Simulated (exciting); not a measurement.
## PbS: 7 runs along one coordinate

System: PbS (Fm-3m, 2 atoms in the cell).
Method: Kohn-Sham DFT of a periodic cell, PBE, all-electron LAPW+lo, shipped species files, no spin polarisation (exciting sodium).

The 7 runs differ only in the geometry, by an even scaling of the cell at fixed fractional positions. The structure derives from an entry of the Crystallography Open Database.

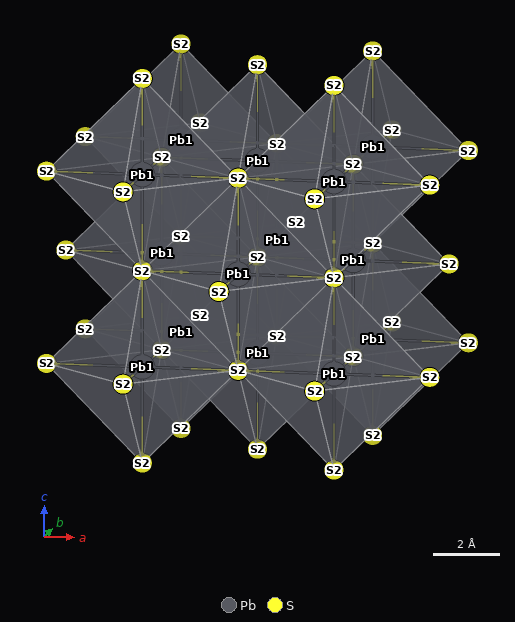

Figure 1. The structure of run 4 (polyhedral view of the cell 4 times as large as that of the calculation, set on its symmetry axes, seen slightly off an axis; polyhedra are completed across the faces of the cell; atoms are numbered from 1 in the order of the input).

## Input of run 4
```
<input>
  <title>PbS</title>
  <structure speciespath="./" tshift="false">
    <crystal scale="1">
      <basevect>0.000000000000 5.604455254109 5.604455254109</basevect>
      <basevect>5.604455254109 0.000000000000 5.604455254109</basevect>
      <basevect>5.604455254109 5.604455254109 0.000000000000</basevect>
    </crystal>
    <species speciesfile="Pb.xml" rmt="2.3">
      <atom coord="0.000000000000 0.000000000000 0.000000000000"/>
    </species>
    <species speciesfile="S.xml" rmt="1.9">
      <atom coord="0.500000000000 0.500000000000 0.500000000000"/>
    </species>
  </structure>
  <groundstate do="fromscratch" ngridk="8 8 8" rgkmax="7.5" gmaxvr="14" lmaxapw="10" lmaxmat="10" lmaxvr="8" xctype="GGA_PBE" stype="Fermi Dirac" swidth="0.00183747" nempty="10" ValenceRelativity="iora*" epsengy="1e-05" epspot="1e-05" maxscl="60" tforce="true" outputlevel="normal"/>
</input>
```

Command:
```bash
OMP_NUM_THREADS=1 exciting_smp
```

Run 5 has the same physical settings and fractional positions; its lattice vectors (Å) are:
```
   0.000000    2.985391    2.985391
   2.985391    0.000000    2.985391
   2.985391    2.985391    0.000000
```

## Results, with one run withheld

```csv
run,volume per atom (Å³),"free energy per atom, from the lowest run given (meV)",gap on the mesh (eV)
1,24.521,48.37,0.11
2,25.042,29.87,0.20
3,25.564,15.70,0.28
4,26.086,6.86,0.36
5,26.607,?,?
6,27.129,0.00,0.49
7,27.651,1.61,0.55
```

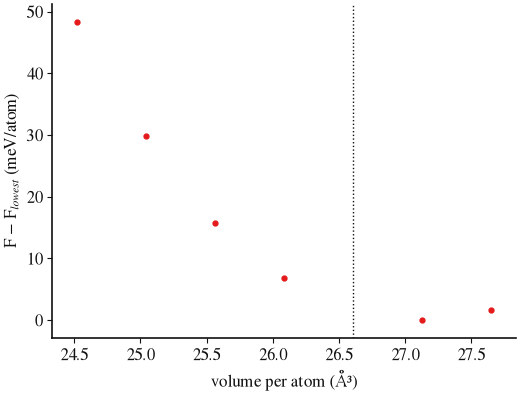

Figure 2. Free energy per atom of the runs given; the dotted line marks run 5.

What should run 5 give?

A cubic polynomial in V^(−2/3) (the Birch–Murnaghan form), fitted to the 6 runs given, misses them by at most 0.25 meV per atom. With x = V^(−2/3) − 0.11406 Å⁻², it reads F = 8.5874 + 5297.5 x + 8.269e+05 x² + 3.2282e+06 x³ (meV per atom). At run 5 it gives 1.58 meV per atom, and the run itself gives 1.59. The fit has its minimum at 27.116 Å³ per atom, where V d²F/dV² gives 51.3 GPa: the bulk modulus at this level, since symmetry fixes the shape and the positions. The gap on the mesh goes, without turning, from 0.11 eV in run 1 to 0.55 eV in run 7; run 5 has 0.43 eV. These are gaps of this functional on this mesh, which can miss the band edges; they aren't the measured gap.

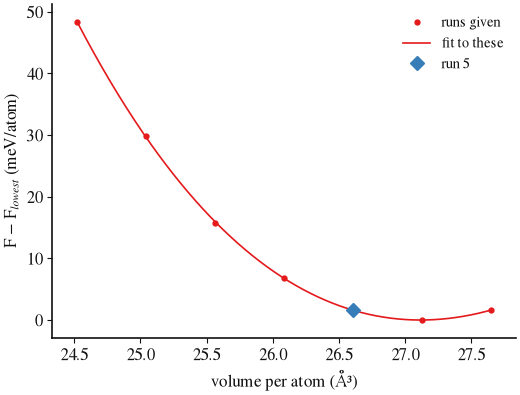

Figure 3. The fit and the withheld run.

## Some lines of the output (run 5)
```
[...]
 Absolute change in total energy   (target) :  0.146100E-02  ( 0.100000E-04)
 Total energy                               :    -21327.89974267
 Fermi energy                               :         0.21484146
 DOS at Fermi energy (states/Ha/cell)       :         0.22735495
 Absolute change in total energy   (target) :  0.943225E-04  ( 0.100000E-04)
 Total energy                               :    -21327.89972704
 DOS at Fermi energy (states/Ha/cell)       :         0.22735595
 Absolute change in total energy   (target) :  0.156322E-04  ( 0.100000E-04)
 Total energy                               :    -21327.89972935
 DOS at Fermi energy (states/Ha/cell)       :         0.22735583
 Absolute change in total energy   (target) :  0.231233E-05  ( 0.100000E-04)
 Total energy                               :    -21327.89972860
 Absolute change in total energy   (target) :  0.753502E-06  ( 0.100000E-04)
 Total energy                               :    -21327.89972938
```

Notes: Spin–orbit coupling is left out, which matters for Pb.

Wall-clock times with 2 atoms in the input: PBE equation of state (6 runs), 69 to 92 s each; PBE single point, 84 s. They ran on one thread of Arm Neoverse V2. The times give a sense of scale, and aren't a controlled comparison. The hosts were shared, so the times are rough.
